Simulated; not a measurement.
## Geometry relaxation, with input and output: AlN (part 2 of 3)

The same run, continued: AlN (slab, 12 atoms in the cell); DFT r2SCAN, scalar-relativistic, plane waves, PAW, no spin polarisation; cutoff 500 eV, 9×6×1 k-mesh, Gaussian smearing of 0.05 eV. The structure derives from an entry of the Crystallography Open Database. The input holds or restrains some coordinates. It belongs to a series of runs on one base structure; here: clean slab, lower half held.

Geometry of the input (Å; fractional positions):
```
3.1067  0.0000  0.0000
0.0000  4.9784  0.0000
0.0000  0.0000  23.2777
Al 0.0000  0.9983  0.3652
N  0.0000  0.6167  0.3652
Al 0.5000  0.4983  0.4037
N  0.5000  0.1167  0.4037
Al 0.5000  0.9983  0.4807
N  0.5000  0.6167  0.4807
Al 0.0000  0.4983  0.5193
N  0.0000  0.1167  0.5193
Al 0.0000  0.9983  0.5963
N  0.0000  0.6167  0.5963
Al 0.5000  0.4983  0.6348
N  0.5000  0.1167  0.6348
```

Log, continued:
```
SCF iter   1: F=—  HF=-5565.729882 eV  |F-HF|=—  |Δ(HF+E_count)|=         —  Δρ=2.17e-3  dr2=2.74e-2  dr2_τ=3.95e-2  ethr=5.47e-4  p=-0.036 e·Å  D=-1.81e-2 V/Å  ΔV_dip=0.42 eV  dr2_dipole=2.96e-4  V_vac-E_F(+/−)=4.58/4.16 eV  ⟨swp⟩=3.0  Hψ=1669  notcnv=0  defer=108
efield: sawtooth ramp at fractional position 0.9800 (handed on by an earlier solve), width 0.0400; the density the first Hamiltonian is built on has a dipole p = -0.036 e·Å; the dipole correction subtracts the counter field D = -1.81e-2 V/Å, which shifts the + side's vacuum level by +0.42 eV against the − side's; the planar-averaged density in the ramp window peaks in size at 1.6e-7 e/Å³
preconditioner: auto → Resta (q_TF=auto, 1.950 Å⁻¹)  ε∞=2.2  [insulator: Δε(μ)=1.841 eV  Ē_g=12.274 eV  σ=0.050 eV  W_gap=1.00  n_scr=36 (ndim 8)  ℏωp=13.6 eV  f_vac=0.581  D(μ)=0.00/eV (n_scr^D=0)  ε∞_Penn≈2.2  vacuum switching on, ρ_ref=1.1e-2 e/Å³]
SCF iter   2: F=—  HF=-5565.723404 eV  |F-HF|=—  |Δ(HF+E_count)|=   6.48e-3  Δρ=8.41e-4  dr2=3.11e-3  dr2_τ=1.81e-4  ethr=5.71e-5  p=-0.028 e·Å  D=-1.41e-2 V/Å  ΔV_dip=0.33 eV  dr2_dipole=1.95e-5  V_vac-E_F(+/−)=4.49/4.16 eV  ⟨swp⟩=2.3  Hψ=1363  notcnv=0  defer=104
SCF iter   3: F=—  HF=-5565.722697 eV  |F-HF|=—  |Δ(HF+E_count)|=   7.06e-4  Δρ=3.97e-4  dr2=5.12e-4  dr2_τ=8.67e-5  ethr=6.48e-6  p=-0.032 e·Å  D=-1.62e-2 V/Å  ΔV_dip=0.38 eV  dr2_dipole=1.11e-6  V_vac-E_F(+/−)=4.53/4.16 eV  ⟨swp⟩=2.0  Hψ=1118  notcnv=0  defer=104
SCF iter   4: F=—  HF=-5565.722672 eV  |F-HF|=—  |Δ(HF+E_count)|=   2.60e-5  Δρ=1.39e-4  dr2=5.66e-5  dr2_τ=7.94e-6  ethr=2.08e-7  p=-0.032 e·Å  D=-1.62e-2 V/Å  ΔV_dip=0.38 eV  dr2_dipole=1.28e-6  V_vac-E_F(+/−)=4.54/4.16 eV  ⟨swp⟩=22.4  Hψ=8681  notcnv=0
SCF iter   5: F=-5565.722689 eV  HF=-5565.722688 eV  |F-HF|=1.56e-6  |Δ(HF+E_count)|=   1.64e-5  Δρ=4.22e-5  dr2=6.21e-6  dr2_τ=6.34e-7  ethr=1.18e-7  p=-0.033 e·Å  D=-1.65e-2 V/Å  ΔV_dip=0.38 eV  dr2_dipole=2.06e-7  V_vac-E_F(+/−)=4.54/4.16 eV  ⟨swp⟩=18.4  Hψ=7952  notcnv=0
SCF 4 converged in 5 iterations: F = -5565.722689 eV  dr2 = 6.21e-6
  greatest PAW one-centre occupation: 0.799 electrons in one spin orbital (limit 2), on the N atom at site 11 (counted from 0), in its partial waves of l = 0
relax step   4: F+E_penalty+E_count = -5565.72268946 eV  Δ(F+E_penalty+E_count) = -2.705e-2 eV  max|allowed force component| = 8.911e-2 eV/Å  Δτ_max = 0.0396 Å  (5 SCF iters, dr2 threshold 1.00e-4 eV, accepted)
SCF iter   1: F=—  HF=-5565.723937 eV  |F-HF|=—  |Δ(HF+E_count)|=         —  Δρ=5.46e-4  dr2=1.55e-3  dr2_τ=2.46e-3  ethr=6.36e-5  p=-0.033 e·Å  D=-1.65e-2 V/Å  ΔV_dip=0.38 eV  dr2_dipole=8.53e-5  V_vac-E_F(+/−)=4.54/4.16 eV  ⟨swp⟩=2.0  Hψ=1649  notcnv=0  defer=99
efield: sawtooth ramp at fractional position 0.9800 (handed on by an earlier solve), width 0.0400; the density the first Hamiltonian is built on has a dipole p = -0.033 e·Å; the dipole correction subtracts the counter field D = -1.65e-2 V/Å, which shifts the + side's vacuum level by +0.38 eV against the − side's; the planar-averaged density in the ramp window peaks in size at 1.7e-7 e/Å³
preconditioner: auto → Resta (q_TF=auto, 1.950 Å⁻¹)  ε∞=2.2  [insulator: Δε(μ)=1.839 eV  Ē_g=12.263 eV  σ=0.050 eV  W_gap=1.00  n_scr=36 (ndim 8)  ℏωp=13.6 eV  f_vac=0.580  D(μ)=0.00/eV (n_scr^D=0)  ε∞_Penn≈2.2  vacuum switching on, ρ_ref=1.1e-2 e/Å³]
SCF iter   2: F=—  HF=-5565.723554 eV  |F-HF|=—  |Δ(HF+E_count)|=   3.83e-4  Δρ=2.43e-4  dr2=2.41e-4  dr2_τ=6.55e-6  ethr=3.24e-6  p=-0.028 e·Å  D=-1.43e-2 V/Å  ΔV_dip=0.33 eV  dr2_dipole=5.85e-7  V_vac-E_F(+/−)=4.49/4.16 eV  ⟨swp⟩=2.2  Hψ=1300  notcnv=0  defer=100
SCF iter   3: F=—  HF=-5565.723505 eV  |F-HF|=—  |Δ(HF+E_count)|=   4.96e-5  Δρ=6.73e-5  dr2=1.21e-5  dr2_τ=1.96e-6  ethr=5.02e-7  p=-0.028 e·Å  D=-1.42e-2 V/Å  ΔV_dip=0.33 eV  dr2_dipole=1.19e-6  V_vac-E_F(+/−)=4.49/4.16 eV  ⟨swp⟩=2.0  Hψ=1110  notcnv=0  defer=100
SCF iter   4: F=—  HF=-5565.723486 eV  |F-HF|=—  |Δ(HF+E_count)|=   1.89e-5  Δρ=2.56e-5  dr2=1.53e-6  dr2_τ=1.78e-7  ethr=2.52e-8  p=-0.028 e·Å  D=-1.39e-2 V/Å  ΔV_dip=0.32 eV  dr2_dipole=2.58e-9  V_vac-E_F(+/−)=4.48/4.16 eV  ⟨swp⟩=2.0  Hψ=1089  notcnv=0  defer=100
SCF iter   5: F=—  HF=-5565.723486 eV  |F-HF|=—  |Δ(HF+E_count)|=   6.40e-7  Δρ=1.07e-5  dr2=4.04e-7  dr2_τ=6.08e-8  ethr=3.18e-9  p=-0.028 e·Å  D=-1.39e-2 V/Å  ΔV_dip=0.32 eV  dr2_dipole=6.25e-10  V_vac-E_F(+/−)=4.48/4.16 eV  ⟨swp⟩=2.0  Hψ=1096  notcnv=0  defer=100
SCF iter   6: F=-5565.723486 eV  HF=-5565.723486 eV  |F-HF|=4.83e-9  |Δ(HF+E_count)|=   6.94e-9  Δρ=2.40e-6  dr2=2.55e-8  dr2_τ=2.99e-9  ethr=2.08e-10  p=-0.028 e·Å  D=-1.39e-2 V/Å  ΔV_dip=0.32 eV  dr2_dipole=2.13e-9  V_vac-E_F(+/−)=4.48/4.16 eV  ⟨swp⟩=17.6  Hψ=6625  notcnv=0
SCF 5 converged in 6 iterations: F = -5565.723486 eV  dr2 = 2.55e-8
relax step   5: F+E_penalty+E_count = -5565.72348635 eV  Δ(F+E_penalty+E_count) = -7.969e-4 eV  max|allowed force component| = 9.394e-2 eV/Å  Δτ_max = 0.0105 Å  (6 SCF iters, accepted)
SCF iter   1: F=—  HF=-5565.723997 eV  |F-HF|=—  |Δ(HF+E_count)|=         —  Δρ=2.45e-4  dr2=3.06e-4  dr2_τ=3.48e-4  ethr=7.27e-6  p=-0.028 e·Å  D=-1.39e-2 V/Å  ΔV_dip=0.32 eV  dr2_dipole=6.25e-6  V_vac-E_F(+/−)=4.48/4.16 eV  ⟨swp⟩=2.0  Hψ=1655  notcnv=0  defer=88
efield: sawtooth ramp at fractional position 0.9800 (handed on by an earlier solve), width 0.0400; the density the first Hamiltonian is built on has a dipole p = -0.028 e·Å; the dipole correction subtracts the counter field D = -1.39e-2 V/Å, which shifts the + side's vacuum level by +0.32 eV against the − side's; the planar-averaged density in the ramp window peaks in size at 1.6e-7 e/Å³
preconditioner: auto → Resta (q_TF=auto, 1.950 Å⁻¹)  ε∞=2.2  [insulator: Δε(μ)=1.840 eV  Ē_g=12.258 eV  σ=0.050 eV  W_gap=1.00  n_scr=36 (ndim 8)  ℏωp=13.6 eV  f_vac=0.581  D(μ)=0.00/eV (n_scr^D=0)  ε∞_Penn≈2.2  vacuum switching on, ρ_ref=1.1e-2 e/Å³]
SCF iter   2: F=—  HF=-5565.723966 eV  |F-HF|=—  |Δ(HF+E_count)|=   3.11e-5  Δρ=1.15e-4  dr2=4.52e-5  dr2_τ=1.67e-6  ethr=6.38e-7  p=-0.029 e·Å  D=-1.45e-2 V/Å  ΔV_dip=0.34 eV  dr2_dipole=2.09e-7  V_vac-E_F(+/−)=4.49/4.16 eV  ⟨swp⟩=2.2  Hψ=1247  notcnv=0  defer=90
SCF iter   3: F=—  HF=-5565.723945 eV  |F-HF|=—  |Δ(HF+E_count)|=   2.07e-5  Δρ=4.15e-5  dr2=4.71e-6  dr2_τ=5.65e-7  ethr=9.41e-8  p=-0.029 e·Å  D=-1.47e-2 V/Å  ΔV_dip=0.34 eV  dr2_dipole=2.32e-7  V_vac-E_F(+/−)=4.50/4.16 eV  ⟨swp⟩=2.0  Hψ=1039  notcnv=0  defer=90
SCF iter   4: F=—  HF=-5565.723946 eV  |F-HF|=—  |Δ(HF+E_count)|=   9.87e-7  Δρ=1.78e-5  dr2=1.03e-6  dr2_τ=1.72e-7  ethr=9.82e-9  p=-0.030 e·Å  D=-1.49e-2 V/Å  ΔV_dip=0.35 eV  dr2_dipole=1.43e-9  V_vac-E_F(+/−)=4.50/4.16 eV  ⟨swp⟩=2.0  Hψ=1081  notcnv=0  defer=90
SCF iter   5: F=—  HF=-5565.723946 eV  |F-HF|=—  |Δ(HF+E_count)|=   5.77e-8  Δρ=5.40e-6  dr2=1.20e-7  dr2_τ=1.37e-8  ethr=2.16e-9  p=-0.030 e·Å  D=-1.49e-2 V/Å  ΔV_dip=0.35 eV  dr2_dipole=6.12e-10  V_vac-E_F(+/−)=4.50/4.16 eV  ⟨swp⟩=2.0  Hψ=1059  notcnv=0  defer=90
SCF iter   6: F=-5565.723946 eV  HF=-5565.723946 eV  |F-HF|=1.51e-9  |Δ(HF+E_count)|=   2.58e-8  Δρ=1.71e-6  dr2=1.02e-8  dr2_τ=1.49e-9  ethr=2.08e-10  p=-0.030 e·Å  D=-1.49e-2 V/Å  ΔV_dip=0.35 eV  dr2_dipole=1.54e-9  V_vac-E_F(+/−)=4.50/4.16 eV  ⟨swp⟩=17.5  Hψ=6029  notcnv=0
SCF 6 converged in 6 iterations: F = -5565.723946 eV  dr2 = 1.02e-8
relax step   6: F+E_penalty+E_count = -5565.72394594 eV  Δ(F+E_penalty+E_count) = -4.596e-4 eV  max|allowed force component| = 4.765e-3 eV/Å  Δτ_max = 0.0069 Å  (6 SCF iters, accepted)
iter 1 solved again at ethr=2.13e-11 eV; its pass at ethr=3.10e-3 eV (dr2=1.02e-8 eV) is discarded
SCF iter   1: F=—  HF=-5565.723946 eV  |F-HF|=—  |Δ(HF+E_count)|=         —  Δρ=1.71e-6  dr2=1.02e-8  dr2_τ=1.49e-9  ethr=2.13e-11  p=-0.030 e·Å  D=-1.49e-2 V/Å  ΔV_dip=0.35 eV  dr2_dipole=1.54e-9  V_vac-E_F(+/−)=4.50/4.16 eV  ⟨swp⟩=1.2  Hψ=2134  notcnv=0
efield: sawtooth ramp at fractional position 0.9800 (kept from the solve that this one continues, or follows in the run), width 0.0400; the density the first Hamiltonian is built on has a dipole p = -0.030 e·Å; the dipole correction subtracts the counter field D = -1.49e-2 V/Å, which shifts the + side's vacuum level by +0.35 eV against the − side's; the planar-averaged density in the ramp window peaks in size at 1.6e-7 e/Å³
SCF iter   2: F=-5565.723946 eV  HF=-5565.723946 eV  |F-HF|=2.85e-9  |Δ(HF+E_count)|=   3.67e-9  Δρ=6.84e-7  dr2=2.49e-9  dr2_τ=3.04e-10  ethr=2.12e-11  p=-0.030 e·Å  D=-1.49e-2 V/Å  ΔV_dip=0.35 eV  dr2_dipole=1.43e-14  V_vac-E_F(+/−)=4.50/4.16 eV  ⟨swp⟩=10.2  Hψ=4888  notcnv=0
SCF 7 converged in 2 iterations: F = -5565.723946 eV  dr2 = 2.49e-9
```

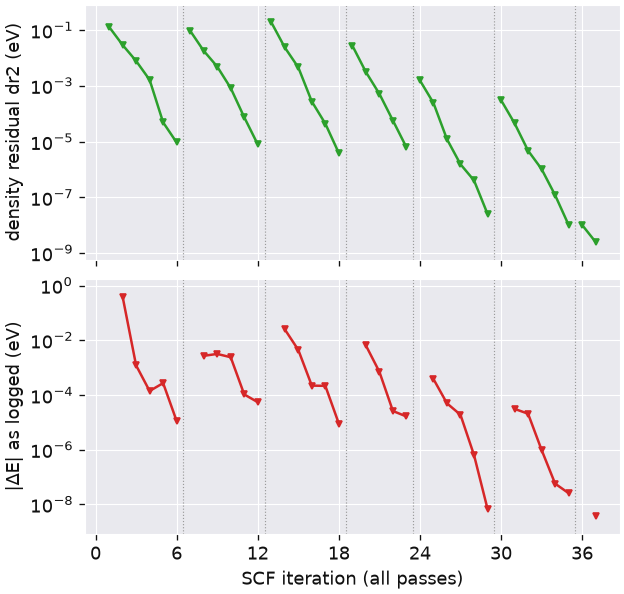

Figure 1. Convergence of the self-consistent field: density residual dr2 and size of the energy change against the SCF iteration. Dotted lines part the SCF passes that the log prints in full.

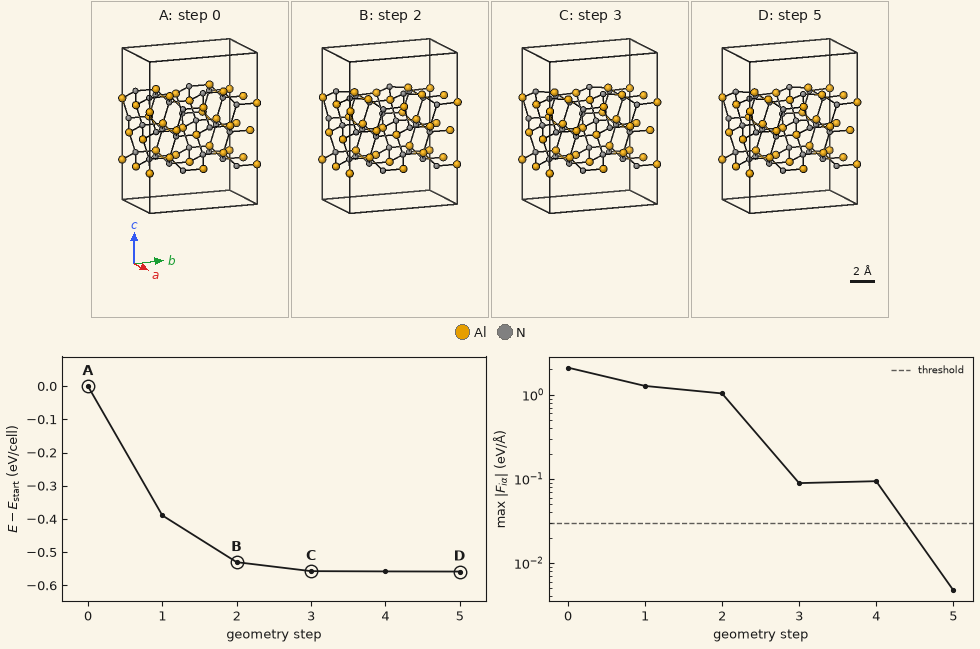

Figure 2. Frames of the restrained relaxation (ball-and-stick view of the 2 × 2 repeat of the cell, with the vacuum cut short, seen slightly off an axis) above the curves, on which the letters mark them (the first geometry is step 0 here and step 1 in the log).

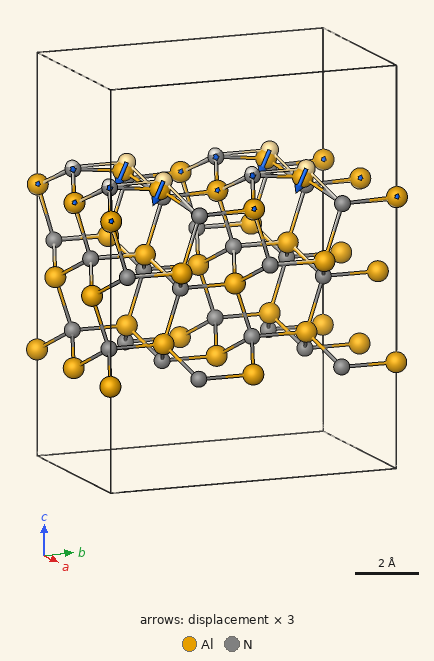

Figure 3. Start (faint) and end (solid) with the displacements as blue arrows, magnified 3 times (ball-and-stick view of the 2 × 2 repeat of the cell, with the vacuum cut short, seen slightly off an axis). The atom that moves furthest is Al11 (0.30 Å). Largest moves by element: Al 0.30 Å, N 0.08 Å. The lattice vectors keep their values. Distances before and after: Al11–N12 1.900 → 1.760 Å, N8–Al9 1.888 → 1.969 Å, Al9–N12 1.888 → 1.825 Å, Al7–N10 1.888 → 1.948 Å. Among the angles that change: Al7–N10–Al11 110.7° → 101.2°, N10–Al11–N12 108.2° → 116.1°, Al9–N12–Al9 110.7° → 116.6°. Over 5 geometry steps the energy falls by 0.558 eV per cell of the calculation. Largest force component left free by the constraints: 2.1 eV/Å at the start, 0.0048 eV/Å at the end. (Atoms are counted from 1 in the order of the input.)

```
WARN: The output density's exchange-correlation potential varies sharply where the density is thin. Do not read a vacuum level from v_tot or v_xc, or from such a field of the output density. On a cell that repeats whose density bears no net charge and no dipole along the vacuum's axis use v_es (v_loc + v_h of the components); under efield.dipole_correction with no amplitude use v_es + v_field, which holds any external_charges[].barrier, or the levels of the report's work_function block, which leave it out; under a non-zero efield.amplitude the vacuum is tilted and has no level; on a cell that repeats and bears such a dipole with no correction it is tilted too, and efield.dipole_correction with no amplitude gives each side of its ramp a level where efield: is served; in a cell that repeats whose density bears a net charge (total_charge, or a fill off its count) it is curved and has none; of a slab under crystal.periodic whose density bears no net charge use v_es, which has a level on each side, short of where the two are joined; of another it falls or rises all the way out and has none; of a slab beside external_charges read slab_vacuum_level instead, which it has where they leave it neutral. The grid or the basis barely resolves most such structure, and the values can differ between equally converged runs; as a rule a tighter scf.convergence.dr2_threshold does not remove it. Where the density itself ripples (under the LDA too) a higher basis.ecutwfc lessens it. The files hold the spikes' plane waves up to the density's cutoff. Files: v_tot_of_output_density and the like, and their columns of v_z.tsv (output.write_potential); v_xc_of_output_density and the like, and their columns of v_comp_z.tsv (output.write_potential_components). Measured: with its Gaussian average of σ = 0.25 Å subtracted twice, the exchange-correlation potential is over 0.1 eV at 748 of the grid points where the equally averaged density (valence and model cores) is under 1e-3 e/Å³, and 0.251 eV at the most among them, at an averaged density of 3.3e-9 e/Å³. The input density's (outcome.potential() and, of a run that writes arrays, v_tot and v_xc) is over 0.1 eV, so measured, at 6 points of its own thin density, 0.144 eV at the most. See output.write_potential in the manual, Limitations
SCF converged after 2 iterations
Free energy (F): -5565.723946 eV
Harris-Foulkes:  -5565.723946 eV  (|F-HF|=2.85e-9)
Internal energy: -5565.723946 eV  (E = F + TS)
E sigma→0 (E₀):  -5565.723946 eV
Fermi energy:    0.117332 eV
Dipole field:    D = -0.014872 V/Å  (p = -0.029589 e·Å, saw-weighted, corrected)
Work function:   Φ+ = 4.5038 eV   Φ− = 4.1576 eV
Levels:          The Fermi level and band energies are counted from a zero that moves with the ramp; work functions are not
```

A run of the r2SCAN relaxation behind this (12 atoms in its input) needed 3.2 min of wall time on 2 threads of Arm Neoverse V2, with a peak memory of 1.3 GiB. Launch command: `dft run input.yaml --threads 2 --pin off --max-ram 5120MiB --backend cpu --events-out ev --progress --plain --runs-dir out`. The host was shared with other jobs. The program was a development build.
